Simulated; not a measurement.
Take the following structure.

```xyz
8
Lattice="-4.9686 0.0000 0.0000 0.0000 0.0000 5.0700 0.0000 4.9686 0.0000" Properties=species:S:1:pos:R:3 pbc="T T T"
Se   -1.2422    1.2421    1.2675
Be    0.0000    0.0000    0.0000
Se   -3.7265    3.7265    1.2675
Se   -3.7265    1.2422    3.8025
Se   -1.2422    3.7265    3.8025
Be   -2.4843    2.4843    0.0000
Be   -2.4843    0.0000    2.5350
Be    0.0000    2.4843    2.5350
```

Q: Describe what this structure looks like.

A: The material is BeSe. Strictly the space group is I-4m2 (No. 119, within 0.01 Å). It is a distorted form of a face-centred cubic structure, space group F-43m (No. 216) within 0.25 Å: zinc blende (sphalerite type). The cell has 8 atoms, namely 4 Be, 4 Se. The Se atoms are each bonded to four Be in a tetrahedral arrangement at 2.17 Å. Each Be atom has four Se in a tetrahedral arrangement at 2.17 Å around it. The bonds build a three-dimensional framework.

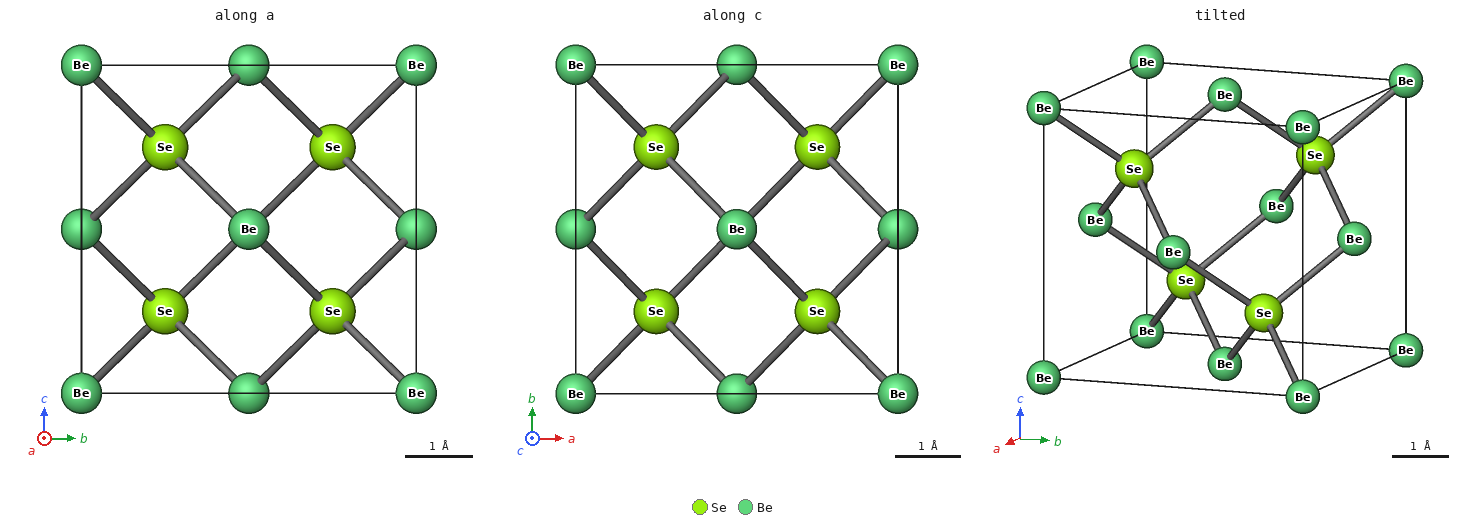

The crystal in a ball-and-stick representation, seen along the a axis, along the c axis and slightly off an axis. The edges of the drawn cell (a repeat of the simulation cell) are marked.

The structure was taken from a structure as deposited in the Crystallography Open Database. The cell was then strained or its atoms displaced on purpose. The program was used for an electronic-structure calculation on it.

At this level of theory the cell isn't at rest (compressed, at 9 GPa), so its distances can differ from those at equilibrium, the more so the softer the solid.

The run behind this (2 atoms in its input) took 8.1 s on one thread of Arm Neoverse V1, with a peak memory of 0.43 GiB. Command: `dft run input.yaml --threads 1 --pin off --max-ram 3072MiB --backend cpu --events-out ev --progress --plain --runs-dir out`. The host was shared with other jobs. The program was a development build.
